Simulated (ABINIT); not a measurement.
# Geometry relaxation, with input and output: GdAlO₃ (part 4 of 4)

The same run, continued: GdAlO₃ (5 atoms in the cell); Kohn-Sham DFT of a periodic cell, LDA, JTH PAW LDA v2.0, spin-polarised (ABINIT 10.8.3); cutoff 625.86 eV, 5×5×5 k-mesh, fermi-dirac of 0.05 eV, collinear spins. The structure derives from a Materials Project entry.

Geometry of the input (Å; fractional positions):
```
3.7353  0.0000  0.0000
0.0000  3.7353  0.0000
0.0000  0.0000  3.7353
Gd 0.0000  0.0000  0.0000
Al 0.5000  0.5000  0.5000
O  0.5000  0.5000  0.0000
O  0.5000  0.0000  0.5000
O  0.0000  0.5000  0.5000
```

## Trajectory as extended XYZ (Å, eV, eV/Å), 5 frames, from step=0 to step=4
```
5
Lattice="3.7353 0.0000 0.0000 0.0000 3.7353 0.0000 0.0000 0.0000 3.7353" Properties=species:S:1:pos:R:3:forces:R:3 step=0 energy=-4457.22171
Gd    0.0000    0.0000    0.0000    0.0000   0.0000   0.0000
Al    1.8677    1.8677    1.8677    0.0000   0.0000   0.0000
O     1.8677    1.8677    0.0000    0.0000   0.0000   0.0000
O     1.8677    0.0000    1.8677    0.0000   0.0000   0.0000
O     0.0000    1.8677    1.8677    0.0000   0.0000   0.0000
5
Lattice="3.6917 0.0000 0.0000 0.0000 3.6917 0.0000 0.0000 0.0000 3.6917" Properties=species:S:1:pos:R:3:forces:R:3 step=1 energy=-4457.31251
Gd    0.0000    0.0000    0.0000    0.0000   0.0000   0.0000
Al    1.8459    1.8459    1.8459    0.0000   0.0000   0.0000
O     1.8459    1.8459    0.0000    0.0000   0.0000   0.0000
O     1.8459    0.0000    1.8459    0.0000   0.0000   0.0000
O     0.0000    1.8459    1.8459    0.0000   0.0000   0.0000
5
Lattice="3.6652 0.0000 0.0000 0.0000 3.6652 0.0000 0.0000 0.0000 3.6652" Properties=species:S:1:pos:R:3:forces:R:3 step=2 energy=-4457.32668
Gd    0.0000    0.0000    0.0000    0.0000   0.0000   0.0000
Al    1.8326    1.8326    1.8326    0.0000   0.0000   0.0000
O     1.8326    1.8326    0.0000    0.0000   0.0000   0.0000
O     1.8326    0.0000    1.8326    0.0000   0.0000   0.0000
O     0.0000    1.8326    1.8326    0.0000   0.0000   0.0000
5
Lattice="3.6671 0.0000 0.0000 0.0000 3.6671 0.0000 0.0000 0.0000 3.6671" Properties=species:S:1:pos:R:3:forces:R:3 step=3 energy=-4457.32677
Gd    0.0000    0.0000    0.0000    0.0000   0.0000   0.0000
Al    1.8336    1.8336    1.8336    0.0000   0.0000   0.0000
O     1.8336    1.8336    0.0000    0.0000   0.0000   0.0000
O     1.8336    0.0000    1.8336    0.0000   0.0000   0.0000
O     0.0000    1.8336    1.8336    0.0000   0.0000   0.0000
5
Lattice="3.6671 0.0000 0.0000 0.0000 3.6671 0.0000 0.0000 0.0000 3.6671" Properties=species:S:1:pos:R:3:forces:R:3 step=4 energy=-4457.32677
Gd    0.0000    0.0000    0.0000    0.0000   0.0000   0.0000
Al    1.8335    1.8335    1.8335    0.0000   0.0000   0.0000
O     1.8335    1.8335    0.0000    0.0000   0.0000   0.0000
O     1.8335    0.0000    1.8335    0.0000   0.0000   0.0000
O     0.0000    1.8335    1.8335    0.0000   0.0000   0.0000
```

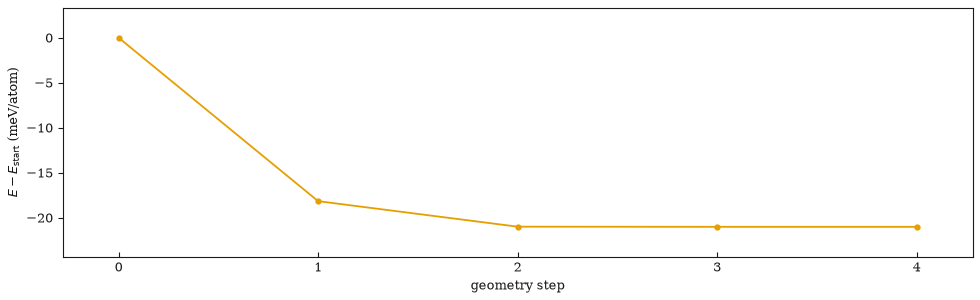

Fig. 1: Progress of the relaxation, step by step (steps are counted from 0).

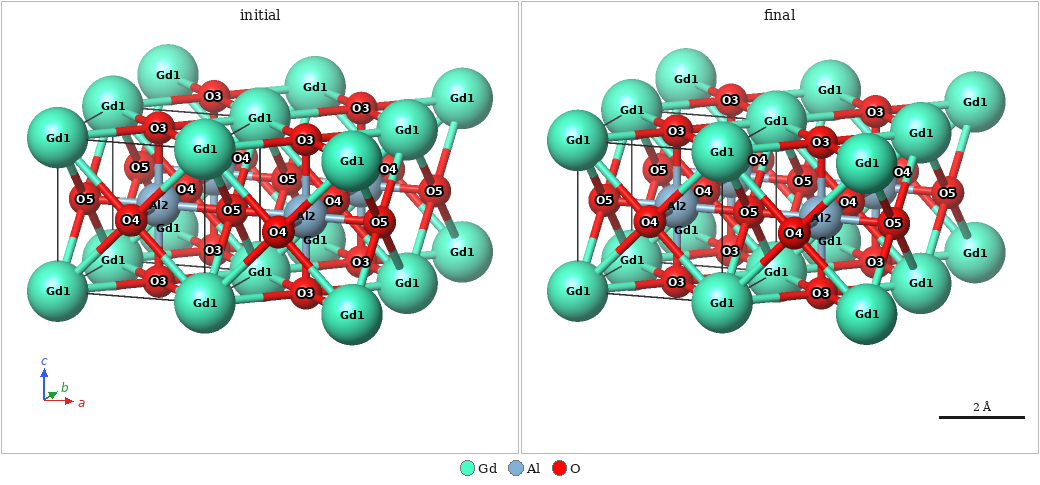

Fig. 2: Before (left) and after (right) the relaxation, at one scale (ball-and-stick view of the cell of the calculation, repeated 2 × 2 × 1, seen slightly off an axis). Over 4 geometry steps the energy falls by 21.0 meV per atom. All forces vanish by symmetry, so only the cell relaxes. No atom moves by more than 0.005 Å relative to the cell. The volume changes by −5.4 %, with a = b = c 3.735 → 3.667 Å (−1.8 %). Among the contacts that change: Gd1–O3 2.641 → 2.593 Å, Al2–O3 1.868 → 1.834 Å. The space group stays Pm-3m (No. 221). (Atoms are counted from 1 in the order of the input.)

Time and hardware: the LDA cell relaxation behind this (5 atoms in its input) took 3.5 min (wall time) on one thread of AMD EPYC 9R45 (Zen 5). The command was `abinit run.abi > log 2>&1`. The host was shared with other jobs, which can slow a run.
